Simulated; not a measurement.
Input of the run:

```
crystal:
  lattice:
    - [4.4034166412, 0.0, 0.0]
    - [0.0, 4.4034166412, 0.0]
    - [0.0, 0.0, 7.2239611997]
  atoms:
    - { symbol: Ba, position: [0.0, 0.5, 0.2074608208] }
    - { symbol: Ba, position: [0.5, 0.0, 0.7925391792] }
    - { symbol: H, position: [0.0, 0.0, 0.0] }
    - { symbol: H, position: [0.5, 0.5, 0.0] }
    - { symbol: Cl, position: [0.0, 0.5, 0.6543143672] }
    - { symbol: Cl, position: [0.5, 0.0, 0.3456856328] }
basis:
  ecutwfc: 500
kpoints:
  mp_grid: { grid: [6, 6, 4] }
  band_path:
    path:
      - [[0.0, 0.0, 0.0], [0.0, 0.5, 0.0], [0.5, 0.5, 0.0], [0.0, 0.0, 0.0], [0.0, 0.0, 0.5], [0.0, 0.5, 0.5], [0.5, 0.5, 0.5], [0.0, 0.0, 0.5]]
      - [[0.0, 0.5, 0.0], [0.0, 0.5, 0.5]]
      - [[0.5, 0.5, 0.0], [0.5, 0.5, 0.5]]
    npoints: 14
hamiltonian:
  xc: r2scan
scf:
  occupations: { method: gaussian, width: 0.02 }
  n_extra_bands: 15
output:
  forces: true
  stress: true
  eigenvalues: true
  populations: true
  dos: { projected: true, de: 0.02, nscf_kmesh: { grid: [9, 9, 6] } }
  bader: true
  write_density: true
  write_potential: true
  elf: true
  volumetric_format: npy
```

Command:
```bash
dft run input.yaml --threads 1 --pin off --max-ram 2560MiB --backend cpu --events-out ev --progress --plain --runs-dir out
```

What Bader charges does it give?

The Bader charges are Ba +1.53 e, H −0.70 e and Cl −0.83 e. Summed over the cell, Ba gives up most (3.1 e) and Cl takes most (1.7 e). Cl has the largest basins, 31.7 Å³ on average, and H the smallest, 12.1 Å³.

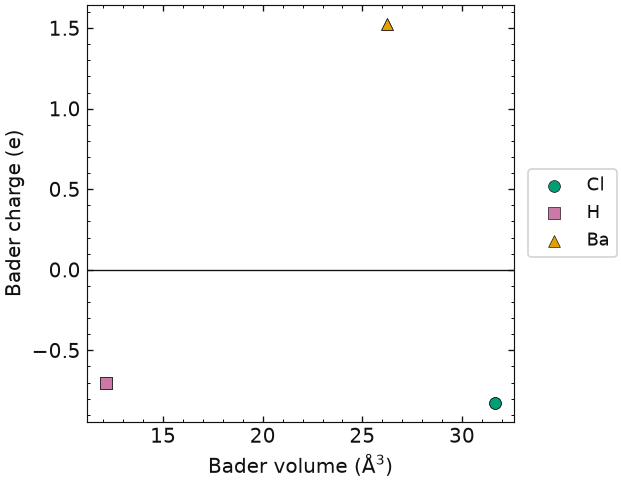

Bader charges of the atoms (positive: electrons lost), against the volumes of their basins.

The r2SCAN single point behind this (6 atoms in its input) took 82 s on one thread of Arm Neoverse V2, with a peak memory of 0.82 GiB. The host was shared with other jobs. The program was a development build.
